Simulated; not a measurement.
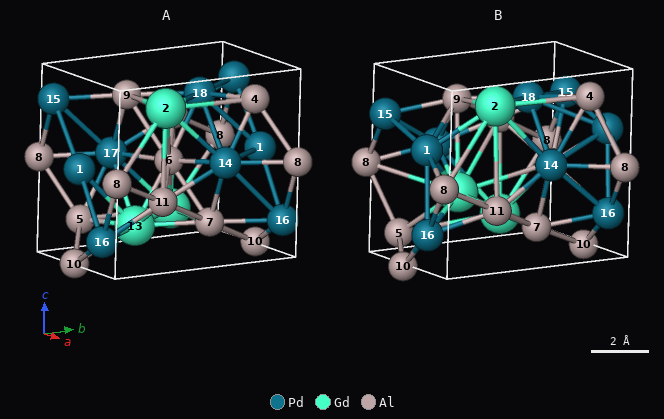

Two geometries of a defect cell of composition GdAl3Pd2, drawn at one scale. One is the start of a relaxation, the other its converged end. The picture is a ball-and-stick view of the cell of the calculation (origin shifted), seen slightly off an axis.

All numbers below come from an electronic-structure code, DFT PBE, scalar-relativistic, plane waves, PAW. (plane-wave cutoff 420 eV; k-point mesh 3 × 3 × 3; occupations gaussian; smearing width 0.05 eV; collinear spin; atoms relaxed in a fixed cell; force threshold 0.03 eV/Å; at most 40 steps)

Which geometry has the lower energy?

Structure B is the relaxed one. Atoms near the defect were shaken at random by about 0.03 Å in each direction, so part of the fall in energy undoes that. The largest move is that of an Al atom, 2.07 Å roughly along [0 3 −1]. Largest moves by element: Al 2.07 Å, Pd 1.30 Å, Gd 1.23 Å. The cell stays as it was. Some distances before and after: Al–Gd 5.938 → 3.398 Å, Al–Pd 4.637 → 2.956 Å, Al–Pd 4.615 → 2.989 Å, Al–Pd 2.685 → 4.265 Å. New bonds form, among them: Al–Pd (3.40 → 2.55 Å), Al–Pd (3.47 → 2.51 Å), Gd–Pd (4.18 → 3.00 Å). Bonds break, among them: Al–Pd (2.63 → 3.46 Å), Gd–Gd (3.11 → 4.09 Å), Gd–Pd (3.17 → 4.24 Å). Bond angles that change, for instance: Gd–Al–Pd 176.9° → 82.3°, Pd–Pd–Pd 177.4° → 121.7°, Al–Al–Gd 122.3° → 69.6°. After 15 geometry steps the energy has fallen by 3.611 eV per cell of the calculation. The largest force component goes from 1.6 to 0.0075 eV/Å.

Limits of the set-up: the periodic images lie only 6.9 Å apart, so the values are limited by the cell's size.

Time and hardware: the PBE relaxation behind this (18 atoms in its input) took 7.7 min on 8 threads of Arm Neoverse V2, with a peak memory of 2.2 GiB. Command: `dft run input.yaml --threads 8 --pin off --max-ram 14336MiB --backend cpu --events-out ev --progress --plain --runs-dir out`. The host was shared with other jobs. The program was a development build.
